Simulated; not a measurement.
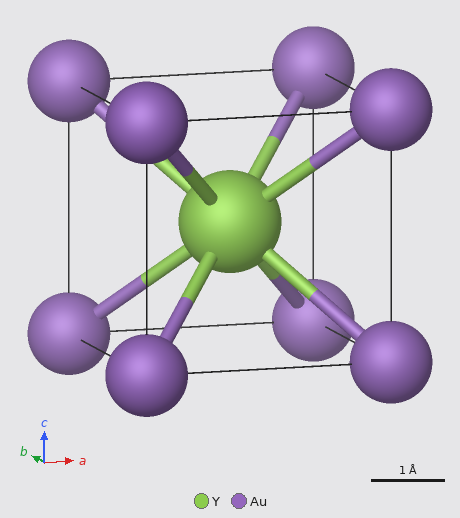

This is a symmetric starting cell of YAu. The picture is a ball-and-stick view of the cell of the calculation, seen slightly off an axis.

Method: DFT PBE, scalar-relativistic, plane waves, PAW. Settings: plane-wave cutoff 420 eV; k-point mesh 12 × 12 × 12; occupations gaussian; smearing width 0.1 eV; no spin polarisation.

Now this is done to it. The cell is strained by −6.8 % along [1 −1 −1] and −0.8 % across it (volume −8.3 %), the atoms keeping their fractional coordinates. No relaxation follows. The starting cell wasn't computed here and needn't be at equilibrium, so the pressure needn't be due to the change alone.

Input file:
```yaml
crystal:
  lattice:
    - [3.45867179, 0.07118, 0.07118]
    - [0.07118, 3.45867179, -0.07118]
    - [0.07118, -0.07118, 3.45867179]
  atoms:
    - { symbol: "Y", position: [0.5, 0.5, 0.5] }
    - { symbol: Au, position: [0.0, 0.0, 0.0] }
basis:
  ecutwfc: 420
kpoints:
  mp_grid: { grid: [12, 12, 12] }
hamiltonian:
  xc: pbe
scf:
  occupations: { method: gaussian, width: 0.1 }
output:
  forces: true
  stress: true
  eigenvalues: true
```

**What does the calculation give for the changed structure?**

Near-neighbour distances before and after: Au–Y 3.082 → 2.872 to 3.037 Å. The space group (tolerance 0.01 Å) goes from Pm-3m (No. 221) to R-3m (No. 166). The pressure is 14.7 GPa (not all of it need come from the change, since the unchanged cell can be under pressure at this level too). The principal stresses (compression positive) are 20.1 GPa along [1 −1 −1] and 12.0 GPa across it. All forces vanish by symmetry.

The changed structure in the same view:

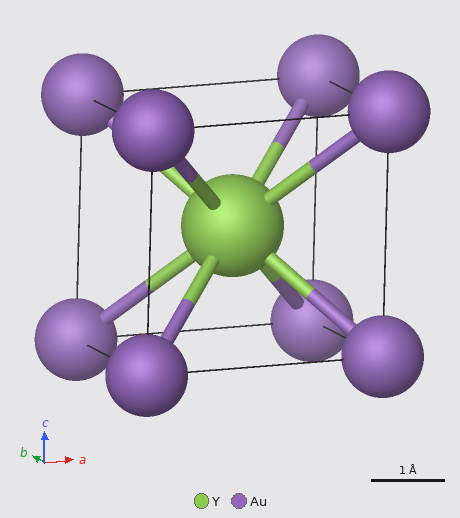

The PBE single point behind this (2 atoms in its input) took 3.6 s of wall time on one thread (processor not recorded). The program was a development build.
